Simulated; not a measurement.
```cif
data_structure
_symmetry_space_group_name_H-M 'P 1'
_symmetry_Int_Tables_number 1
_cell_length_a 4.6144
_cell_length_b 4.6144
_cell_length_c 6.6469
_cell_angle_alpha 90.000
_cell_angle_beta 90.000
_cell_angle_gamma 120.000
_cell_volume 122.57
loop_
_atom_site_label
_atom_site_type_symbol
_atom_site_fract_x
_atom_site_fract_y
_atom_site_fract_z
_atom_site_occupancy
Si1 Si 0.83634 0.67269 0.50000 1
Si2 Si 0.16366 0.83634 0.83333 1
Si3 Si 0.67269 0.83634 0.16667 1
Si4 Si 0.16366 0.32731 0.50000 1
Si5 Si 0.83634 0.16366 0.83333 1
Si6 Si 0.32731 0.16366 0.16667 1
W1 W 0.00000 0.50000 0.16667 1
W2 W 0.50000 0.50000 0.83333 1
W3 W 0.50000 0.00000 0.50000 1
```

Space group P6₂22; a cell that goes back to a database of computed crystals (as listed there, or changed since), not necessarily the ambient phase; PAW files of the earlier set (soft_1).

These are results of DFT PBE, scalar-relativistic, plane waves, PAW, not measurements.

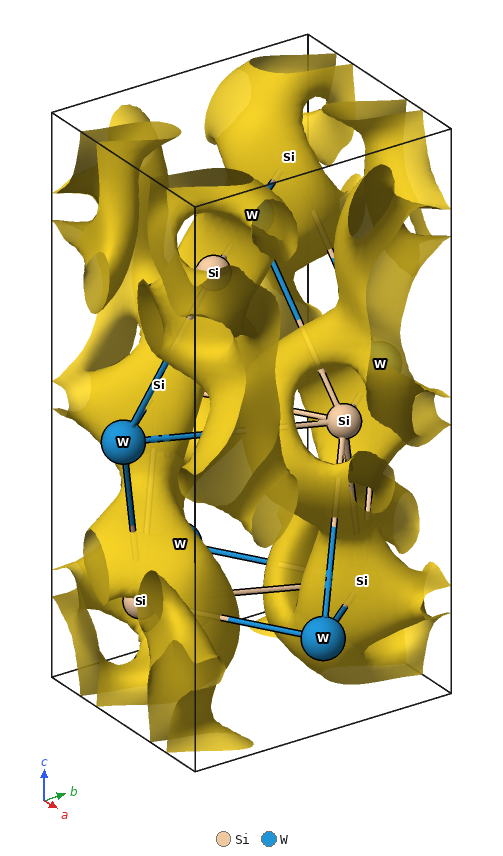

Si₂W. Isosurface of the ELF at 0.6 (yellow), seen slightly off an axis. Only the valence region is drawn (cores and ρ < 0.01 e/Å³ removed). Sticks mark near contacts.

Where are the electrons localised?

Answer. At this value the surface marks out channels that run through the cell in one direction, counted in one cell of 9 atoms. Any copies at cell faces, edges or corners count once.

Values along some short contacts:
Si–Si (2.57 Å): the ELF peaks at about 0.70 between the atoms. Si–W (2.59 Å): the ELF peaks at about 0.75 in the valence shell of Si, 0.9 Å from its nucleus, and is about 0.45 at the midpoint.

Cost: the PBE single point behind this (9 atoms in its input) took 2.1 s of wall time on 4 threads of AMD EPYC 9R45 (Zen 5), with a peak memory of 0.57 GiB. The command was `dft run input.yaml --threads 4 --pin off --max-ram 8192MiB --backend cpu --events-out ev --progress --plain --runs-dir out`. The host was shared, and the program was a development build.
